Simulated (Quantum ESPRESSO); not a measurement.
# Run report: As, band-structure run (part 3 of 3)

As (R-3m, 2 atoms in the cell); Kohn-Sham DFT of a periodic cell, PBEsol, PseudoDojo 0.4.1 SR PBEsol standard, no spin polarisation (Quantum ESPRESSO 7.5); cutoff 1142.88 eV, 9×9×9 k-mesh, fermi-dirac of 0.05 eV. The structure derives from an entry of the Crystallography Open Database.

Geometry of the input (Å; fractional positions):
```
1.8808  1.0859  3.5141
-1.8808  1.0859  3.5141
0.0000  -2.1718  3.5141
As 0.2260  0.2260  0.2260
As 0.7740  0.7740  0.7740
```

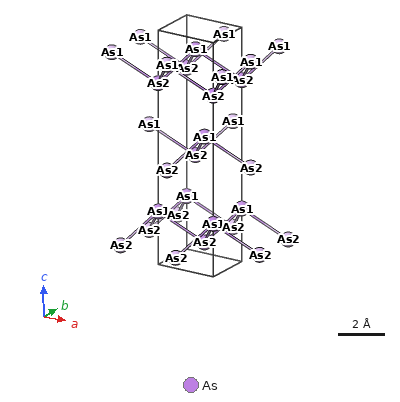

The input geometry (ball-and-stick view of the cell 3 times as large as that of the calculation, set on its symmetry axes, seen slightly off an axis; neighbours outside the cell are drawn fainter; atoms are numbered from 1 in the order of the input).

What the program printed, continued:
```
          k = 0.6101 0.2113-0.2612 (  3779 PWs)   bands (ev):

   -25.4456 -25.4092 -25.3813 -25.3711 -25.3644 -25.3575 -25.3525 -25.3309
   -25.3117 -25.2886  -1.3091   0.8456   5.0137   6.3602   7.6689  13.0149
    14.9016  17.1789  17.3946  21.1296  22.3490  23.6827

          k = 0.6101 0.0704-0.2177 (  3775 PWs)   bands (ev):

   -25.4451 -25.3989 -25.3825 -25.3750 -25.3659 -25.3582 -25.3553 -25.3261
   -25.3140 -25.2920  -1.3209   0.5852   5.2150   6.8439   8.1998  12.8014
    14.9219  15.7386  16.6763  20.4720  21.8807  23.2914

          k = 0.4881 0.2818-0.2177 (  3768 PWs)   bands (ev):

   -25.4456 -25.4133 -25.3842 -25.3721 -25.3595 -25.3575 -25.3515 -25.3320
   -25.3105 -25.2870  -1.7737   1.2489   5.6748   6.9727   7.1200  12.4956
    15.4607  16.0272  16.9118  21.8471  22.2391  22.9910

          k = 0.4881 0.1409-0.1742 (  3775 PWs)   bands (ev):

   -25.4457 -25.4112 -25.3888 -25.3780 -25.3575 -25.3563 -25.3483 -25.3298
   -25.3099 -25.2883  -2.1452   1.5134   6.0310   7.2215   7.7940  12.9939
    14.3706  14.6345  16.8221  20.7249  21.9094  22.6487

          k = 0.3661 0.2113-0.1306 (  3773 PWs)   bands (ev):

   -25.4462 -25.4190 -25.3945 -25.3836 -25.3593 -25.3497 -25.3394 -25.3306
   -25.3060 -25.2864  -2.7503   2.2269   6.9974   7.4259   8.0945  12.6057
    13.4719  14.8074  16.4249  19.8897  20.3036  22.5629

          k =-0.0000-0.0000 0.2612 (  3787 PWs)   bands (ev):

   -25.4436 -25.4436 -25.4042 -25.4042 -25.3624 -25.3339 -25.3339 -25.3155
   -25.2883 -25.2883  -3.7690   3.0772   8.9447   8.9447   9.6657  12.7202
    12.8064  12.8064  17.3237  18.5243  18.5243  21.6685

          k =-0.0000-0.1409 0.3048 (  3787 PWs)   bands (ev):

   -25.4413 -25.4403 -25.4021 -25.4013 -25.3619 -25.3350 -25.3345 -25.3182
   -25.2931 -25.2896  -3.4842   2.5904   7.4256   9.0915  10.8337  11.7771
    12.2329  14.0658  17.6408  18.2385  19.5855  20.8786

          k =-0.0000-0.2818 0.3483 (  3781 PWs)   bands (ev):

   -25.4380 -25.4331 -25.3978 -25.3937 -25.3618 -25.3394 -25.3339 -25.3253
   -25.2972 -25.2956  -2.8991   1.9344   6.0863   8.6063  10.5635  11.8724
    12.4331  15.2727  17.5870  18.7470  20.8514  21.0144

          k =-0.0000 0.8454 0.0000 (  3786 PWs)   bands (ev):

   -25.4376 -25.4217 -25.3917 -25.3835 -25.3614 -25.3471 -25.3386 -25.3310
   -25.3033 -25.2983  -2.0686   0.9680   5.5795   7.9767   9.5340  12.3781
    12.9128  15.3495  18.4693  18.8411  20.1171  22.6534

          k =-0.0000 0.7045 0.0435 (  3776 PWs)   bands (ev):

   -25.4396 -25.4132 -25.3837 -25.3731 -25.3601 -25.3569 -25.3521 -25.3302
   -25.3089 -25.2957  -1.3474   0.1665   5.8503   7.5178   8.6629  12.6097
    13.4804  14.6103  17.0541  20.7262  22.1674  24.1375

          k =-0.0000 0.5636 0.0871 (  3771 PWs)   bands (ev):

   -25.4430 -25.4124 -25.3842 -25.3724 -25.3587 -25.3579 -25.3540 -25.3305
   -25.3097 -25.2909  -1.8911   0.9024   6.6000   7.3269   7.9583  12.6183
    13.9543  14.1480  16.3158  21.9906  22.3628  22.7716

          k =-0.1220-0.0704 0.3483 (  3782 PWs)   bands (ev):

   -25.4434 -25.4361 -25.4024 -25.4002 -25.3613 -25.3369 -25.3331 -25.3184
   -25.2966 -25.2886  -3.3418   2.2473   7.7735   8.3471  10.4547  11.9789
    13.3611  13.4591  17.1409  19.2299  20.3883  22.2711

          k =-0.1220-0.2113 0.3919 (  3773 PWs)   bands (ev):

   -25.4418 -25.4308 -25.3994 -25.3953 -25.3610 -25.3397 -25.3329 -25.3231
   -25.3010 -25.2909  -2.9054   1.8716   6.4154   7.8926  10.3199  12.0950
    13.6844  14.6143  17.3479  19.9724  21.1170  21.6291

          k =-0.1220 0.9158 0.0435 (  3771 PWs)   bands (ev):

   -25.4403 -25.4223 -25.3943 -25.3877 -25.3608 -25.3457 -25.3332 -25.3310
   -25.3044 -25.2948  -2.2136   1.3115   5.4258   7.0353  10.3410  11.7828
    14.4021  15.7766  17.5532  19.2362  20.7906  22.9006

          k =-0.1220 0.7749 0.0871 (  3779 PWs)   bands (ev):

   -25.4412 -25.4125 -25.3873 -25.3791 -25.3596 -25.3546 -25.3457 -25.3298
   -25.3085 -25.2952  -1.4163   0.5273   5.2849   6.4204   9.6042  12.1257
    14.6133  15.9916  17.6349  18.6100  22.5748  23.8718

          k =-0.1220 0.6340 0.1306 (  3780 PWs)   bands (ev):

   -25.4435 -25.4080 -25.3807 -25.3715 -25.3635 -25.3581 -25.3553 -25.3292
   -25.3113 -25.2919  -1.3570   0.5175   5.7023   6.3432   8.6714  12.6080
    14.3183  15.3437  17.2041  20.7356  22.1462  23.6118

          k =-0.2440-0.1409 0.4354 (  3786 PWs)   bands (ev):

   -25.4431 -25.4269 -25.3985 -25.3923 -25.3603 -25.3423 -25.3326 -25.3254
   -25.3046 -25.2895  -2.6366   1.6930   5.9880   7.6725   8.9503  13.3800
    14.2306  14.9220  17.0016  21.6312  21.9812  22.1805

          k =-0.2440 0.9863 0.0871 (  3787 PWs)   bands (ev):

   -25.4427 -25.4208 -25.3948 -25.3871 -25.3598 -25.3470 -25.3326 -25.3313
   -25.3069 -25.2913  -2.1233   1.4036   5.2487   6.6137   9.3403  12.9489
    14.6729  16.0397  17.5511  20.1676  21.8977  23.6124

          k =-0.2440 0.8454 0.1306 (  3782 PWs)   bands (ev):

   -25.4432 -25.4102 -25.3896 -25.3821 -25.3582 -25.3552 -25.3425 -25.3296
   -25.3092 -25.2936  -1.4391   0.8465   5.1136   5.5384   9.8269  12.2915
    15.6241  16.1136  17.7640  18.8518  22.7443  23.5668

          k =-0.2440 0.7045 0.1742 (  3767 PWs)   bands (ev):

   -25.4444 -25.3999 -25.3820 -25.3772 -25.3659 -25.3561 -25.3542 -25.3268
   -25.3127 -25.2935  -0.8751   0.2373   5.0444   5.6988   9.3480  12.2062
    15.4427  16.4928  17.7809  18.4112  22.9782  23.2983

          k = 0.7321 0.4227-0.2612 (  3783 PWs)   bands (ev):

   -25.4429 -25.4194 -25.3921 -25.3827 -25.3597 -25.3494 -25.3368 -25.3321
   -25.3082 -25.2904  -1.8255   1.2351   4.7282   7.2249   8.0717  13.2214
    14.8455  17.0655  17.2936  20.9390  21.9097  23.5176

          k = 0.7321 0.2818-0.2177 (  3782 PWs)   bands (ev):

   -25.4433 -25.4127 -25.3876 -25.3787 -25.3588 -25.3557 -25.3443 -25.3309
   -25.3097 -25.2917  -1.3788   0.8178   4.7743   6.1694   8.8092  13.0021
    14.6114  17.3057  17.6258  19.5277  22.9575  23.1557

          k = 0.6101 0.3522-0.1742 (  3777 PWs)   bands (ev):

   -25.4427 -25.4139 -25.3840 -25.3728 -25.3596 -25.3581 -25.3494 -25.3317
   -25.3099 -25.2910  -1.3151   0.5966   5.0292   7.1067   7.7667  12.8968
    14.7232  16.6608  16.7604  21.0349  22.5983  24.1353

          k =-0.0000 0.0000 0.3919 (  3761 PWs)   bands (ev):

   -25.4399 -25.4399 -25.4027 -25.4027 -25.3609 -25.3345 -25.3345 -25.3167
   -25.2928 -25.2928  -3.3388   1.8402   9.0316   9.0316  10.0638  12.1369
    12.1369  12.7985  17.7799  19.6118  19.6118  23.3806

          k =-0.0000-0.1409 0.4354 (  3764 PWs)   bands (ev):

   -25.4378 -25.4376 -25.4009 -25.3999 -25.3608 -25.3355 -25.3348 -25.3190
   -25.2964 -25.2941  -3.0485   1.5461   7.3581   8.9856  10.9055  11.6835
    12.0011  14.1224  18.1073  19.2879  21.3496  21.9498

          k =-0.0000 0.9863 0.0871 (  3786 PWs)   bands (ev):

   -25.4377 -25.4304 -25.3972 -25.3927 -25.3611 -25.3402 -25.3338 -25.3254
   -25.2995 -25.2973  -2.4998   1.3134   5.7208   8.2525   9.8038  12.8088
    12.8447  15.6621  18.4707  19.5994  19.6403  22.1783

          k =-0.0000 0.8454 0.1306 (  3787 PWs)   bands (ev):

   -25.4396 -25.4206 -25.3917 -25.3831 -25.3608 -25.3482 -25.3375 -25.3314
   -25.3059 -25.2951  -1.7838   0.9165   4.8867   7.5513   8.7115  13.2308
    13.8339  16.8167  17.4091  19.3176  20.7985  23.4767

          k =-0.1220-0.0704 0.4789 (  3755 PWs)   bands (ev):

   -25.4397 -25.4343 -25.4011 -25.3992 -25.3603 -25.3369 -25.3337 -25.3192
   -25.2990 -25.2932  -2.9233   1.3048   7.6413   8.4764  10.3403  12.0546
    12.7078  13.7810  17.7561  20.5358  21.5547  22.4551

          k =-0.1220 1.0567 0.1306 (  3768 PWs)   bands (ev):

   -25.4394 -25.4300 -25.3985 -25.3946 -25.3605 -25.3399 -25.3333 -25.3234
   -25.3014 -25.2947  -2.5491   1.2124   6.2782   7.6546  10.6057  11.6193
    14.1604  14.8099  17.9462  19.7178  21.6577  22.6147

          k =-0.1220 0.9158 0.1742 (  3778 PWs)   bands (ev):

   -25.4408 -25.4216 -25.3942 -25.3873 -25.3602 -25.3464 -25.3328 -25.3311
   -25.3052 -25.2946  -1.9785   1.1203   5.1250   6.6893   9.9632  12.2580
    14.8658  16.1815  17.9817  18.8719  21.9170  23.3080

          k = 0.8542 0.4931-0.2177 (  3772 PWs)   bands (ev):

   -25.4397 -25.4280 -25.3974 -25.3922 -25.3605 -25.3414 -25.3333 -25.3254
   -25.3032 -25.2941  -2.3673   1.1690   5.7327   7.8935   9.2476  13.3202
    13.5041  15.5752  17.5445  20.5022  20.9569  23.2061

          k =-0.0000-0.0000 0.5225 (  3770 PWs)   bands (ev):

   -25.4373 -25.4373 -25.4017 -25.4017 -25.3598 -25.3348 -25.3348 -25.3175
   -25.2960 -25.2960  -2.9673   1.0386   9.1115   9.1115  10.2085  11.7263
    11.7263  12.7591  18.6522  20.9968  20.9968  22.7953

          k =-0.0000 1.1272 0.1742 (  3771 PWs)   bands (ev):

   -25.4374 -25.4349 -25.4005 -25.3991 -25.3601 -25.3363 -25.3344 -25.3195
   -25.2979 -25.2964  -2.7729   1.0119   7.4633   8.7244  10.5118  11.9408
    12.2060  14.0012  18.4874  20.7114  20.9006  22.3980

     the Fermi energy is    10.8861 ev

!    total energy              =    -423.73092425 Ry
     estimated scf accuracy    <          8.4E-11 Ry
     smearing contrib. (-TS)   =      -0.00010995 Ry
     internal energy E=F+TS    =    -423.73081430 Ry

     The total energy is F=E-TS. E is the sum of the following terms:
     one-electron contribution =    -210.52153794 Ry
     hartree contribution      =     120.15509574 Ry
     xc contribution           =     -94.02284031 Ry
     ewald contribution        =    -239.34153180 Ry

     convergence has been achieved in   8 iterations

     Forces acting on atoms (cartesian axes, Ry/au):

     atom    1 type  1   force =     0.00000000   -0.00000000    0.01459572
     atom    2 type  1   force =    -0.00000000    0.00000000   -0.01459572

     Total force =     0.020641     Total SCF correction =     0.000083

     Computing stress (Cartesian axis) and pressure

          total   stress  (Ry/bohr**3)                   (kbar)     P=        3.29
   0.00004182   0.00000000  -0.00000000            6.15        0.00       -0.00
   0.00000000   0.00004182   0.00000000            0.00        6.15        0.00
  -0.00000000   0.00000000  -0.00001655           -0.00        0.00       -2.44

=------------------------------------------------------------------------------=
   JOB DONE.
=------------------------------------------------------------------------------=
```

File pp_density.out:
```
This program is part of the open-source Quantum ESPRESSO suite
     for quantum simulation of materials; please cite
         "P. Giannozzi et al., J. Phys.:Condens. Matter 21 395502 (2009);
         "P. Giannozzi et al., J. Phys.:Condens. Matter 29 465901 (2017);
         "P. Giannozzi et al., J. Chem. Phys. 152 154105 (2020);
          URL
     in publications or presentations arising from this work. More details at

     ./tmp/pwscf.save/

     IMPORTANT: XC functional enforced from input :
     Exchange-correlation= PBESOL
                           (   1   4  10   8   0   0   0)
     Any further DFT definition will be discarded
     Please, verify this is what you really want

     G-vector sticks info
     --------------------
     sticks:   dense  smooth     PW     G-vecs:    dense   smooth      PW
     Sum        1317    1317    401                30201    30201    5055

     Using Slab Decomposition

     Calling punch_plot, plot_num =   0
     Writing data to file  density.dat
     Reading data from file  density.dat

     Writing data to be plotted to file density.cube
     Plot Type: 3D                     Output format: Gaussian cube

=------------------------------------------------------------------------------=
   JOB DONE.
=------------------------------------------------------------------------------=
```

File pp_potential.out:
```
This program is part of the open-source Quantum ESPRESSO suite
     for quantum simulation of materials; please cite
         "P. Giannozzi et al., J. Phys.:Condens. Matter 21 395502 (2009);
         "P. Giannozzi et al., J. Phys.:Condens. Matter 29 465901 (2017);
         "P. Giannozzi et al., J. Chem. Phys. 152 154105 (2020);
          URL
     in publications or presentations arising from this work. More details at

     ./tmp/pwscf.save/

     IMPORTANT: XC functional enforced from input :
     Exchange-correlation= PBESOL
                           (   1   4  10   8   0   0   0)
     Any further DFT definition will be discarded
     Please, verify this is what you really want

     G-vector sticks info
     --------------------
     sticks:   dense  smooth     PW     G-vecs:    dense   smooth      PW
     Sum        1317    1317    401                30201    30201    5055

     Using Slab Decomposition

     Calling punch_plot, plot_num =  11
     Writing data to file  potential.dat
     Reading data from file  potential.dat

     Writing data to be plotted to file potential.cube
     Plot Type: 3D                     Output format: Gaussian cube

=------------------------------------------------------------------------------=
   JOB DONE.
=------------------------------------------------------------------------------=
```

File pp_elf.out:
```
This program is part of the open-source Quantum ESPRESSO suite
     for quantum simulation of materials; please cite
         "P. Giannozzi et al., J. Phys.:Condens. Matter 21 395502 (2009);
         "P. Giannozzi et al., J. Phys.:Condens. Matter 29 465901 (2017);
         "P. Giannozzi et al., J. Chem. Phys. 152 154105 (2020);
          URL
     in publications or presentations arising from this work. More details at

     ./tmp/pwscf.save/

     IMPORTANT: XC functional enforced from input :
     Exchange-correlation= PBESOL
                           (   1   4  10   8   0   0   0)
     Any further DFT definition will be discarded
     Please, verify this is what you really want

     G-vector sticks info
     --------------------
     sticks:   dense  smooth     PW     G-vecs:    dense   smooth      PW
     Sum        1317    1317    401                30201    30201    5055

     Using Slab Decomposition

     Calling punch_plot, plot_num =   8
     Message from routine do_elf_kin:
     elf/kin + US not fully implemented
     Writing data to file  elf.dat
     Reading data from file  elf.dat

     Writing data to be plotted to file elf.cube
     Plot Type: 3D                     Output format: Gaussian cube

=------------------------------------------------------------------------------=
   JOB DONE.
=------------------------------------------------------------------------------=
```

Summary:

| quantity | value |
| --- | --- |
| outcome | converged |
| space group (tolerance 0.01 Å) | R-3m (166) |
| electrons treated | 30 |
| free energy | −5765.1529 eV |
| Fermi energy of the self-consistent step | 10.886 eV |
| gap on the k-point mesh | none (metallic) |
| pressure | 0.33 GPa |
| largest force (length of the vector) | 0.375 eV/Å |
| hardware | 1 thread of Arm Neoverse V1, 24 GiB of memory available, shared host |
| wall time | 3 min |
| peak memory | 0.16 GiB |
